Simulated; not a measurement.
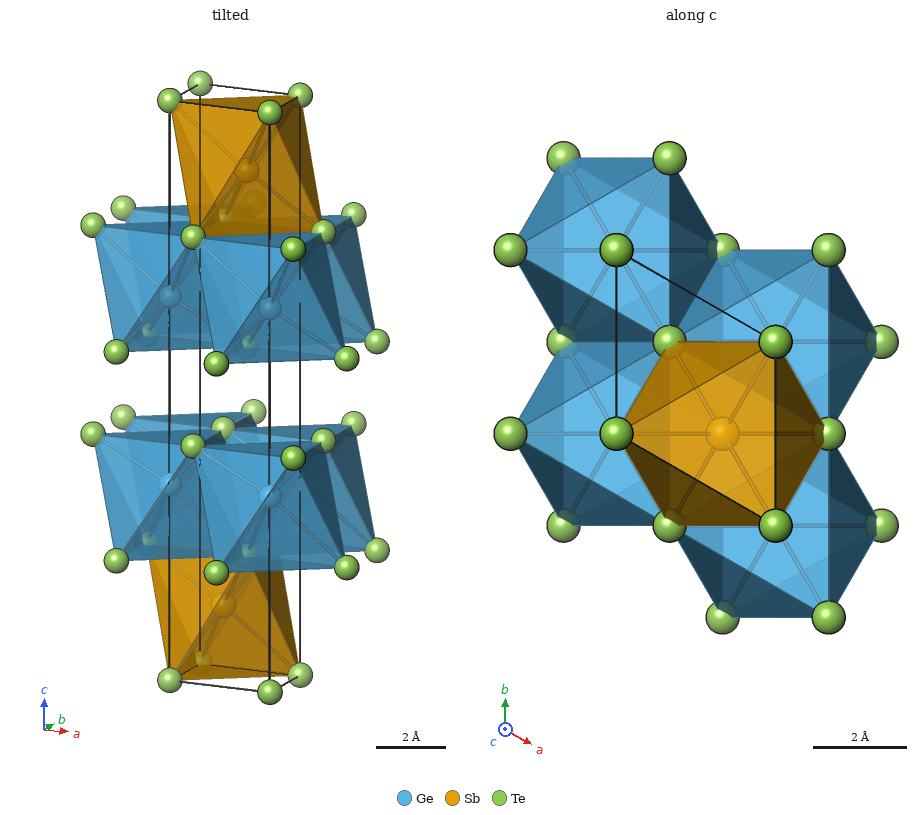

Drawn in the polyhedral manner and seen slightly off an axis and along the c axis. The edges of the conventional unit cell are marked. Some atoms of the next cells are drawn as well.

Ge2Sb2Te5, space group P-3m1 (No. 164), a = 3.99 Å, b = 3.99 Å, c = 17.11 Å, α = 90.00°, β = 90.00°, γ = 120.00°.

Level of theory and settings: DFT PBEsol, scalar-relativistic, plane waves, PAW, a plane-wave cutoff of 420 eV, a 12×12×4 mesh of k-points, Gaussian smearing of 0.15 eV, no spin polarisation.

Question: How large a gap does the method give, if there is one?

Answer: No gap: in this calculation bands cross the Fermi level.

Question: How far is the cell from zero pressure?

Answer: The computed pressure is 7.0 GPa (compressed: it would expand).

The structure was taken from a structure listed in the Materials Project. The cell was then strained or its atoms displaced on purpose. It went into a calculation with the program.

At this level of theory the run's own cell isn't at rest (compressed, at 7 GPa and forces up to 0.7 eV/Å), so its distances can differ from those at equilibrium, the more so the softer the solid.

The PBEsol single point behind this (9 atoms in its input) took 30 s of wall time on 2 threads of AMD EPYC 7R43 (Zen 3), with a peak memory of 1.2 GiB. Launch command: `dft run input.yaml --threads 2 --pin off --max-ram 5120MiB --backend cpu --events-out ev --progress --plain --runs-dir out`. The host was shared, and the program was a development build.
